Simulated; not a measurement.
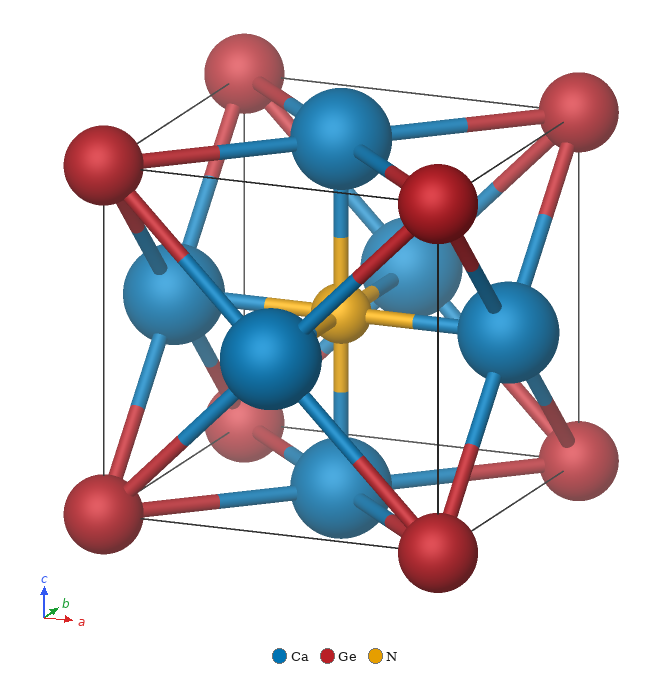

The image is a ball-and-stick drawing of a crystal, viewed slightly off an axis. Lines trace the edges of the conventional unit cell.

Ca₃GeN, cubic antiperovskite, space group Pm-3m (No. 221), a = 4.817 Å, b = 4.817 Å, c = 4.817 Å, α = 90.00°, β = 90.00°, γ = 90.00°. The model was built from a structure as deposited in the Crystallography Open Database. Earlier steps of the study may have refined or changed the cell and positions. It went into a calculation with the program.

This one geometry was computed with an electronic-structure code (DFT, plane waves, PAW) at four levels of theory: r2SCAN, PBE, PBE with spin-orbit coupling and LDA.

> Which level gives the highest pressure at this volume, and what does that say about its equilibrium volume?

Highest: PBE (0.0 GPa) and PBE with spin-orbit coupling (0.0 GPa), which points to the largest equilibrium volume. Lowest, with the smallest volume: LDA (-4.4 GPa). Levels within 0.5 GPa of each other can't be told apart.

> How does the band gap change with the level of theory?

All levels give a metal.

> Collect the results in a table.

| level | cutoff (eV) | k-mesh of the run's cell | gap (eV) | pressure (GPa) |
| --- | --- | --- | --- | --- |
| r2SCAN | 500 | 8×8×8 | metal | -0.9 |
| PBE | 420 | 8×8×8 | metal | 0.0 |
| PBE with spin-orbit coupling | 420 | 8×8×8 | metal | 0.0 |
| LDA | 420 | 8×8×8 | metal | -4.4 |

Gaps are taken on the k-mesh, the band path or extra points of each run.

Wall time of the runs with 5 atoms in the input: PBE single point, 45 s; LDA single point, 50 s; r2SCAN single point, 78 s; PBE single point with spin-orbit coupling, 2.2 min. They ran on one thread (processor not recorded). Launch command of the longest: `dft run input.yaml --threads 1 --pin off --max-ram 2560MiB --backend cpu --events-out ev --progress --plain --runs-dir out`. Each time covers all that its run computed. The program was a development build.
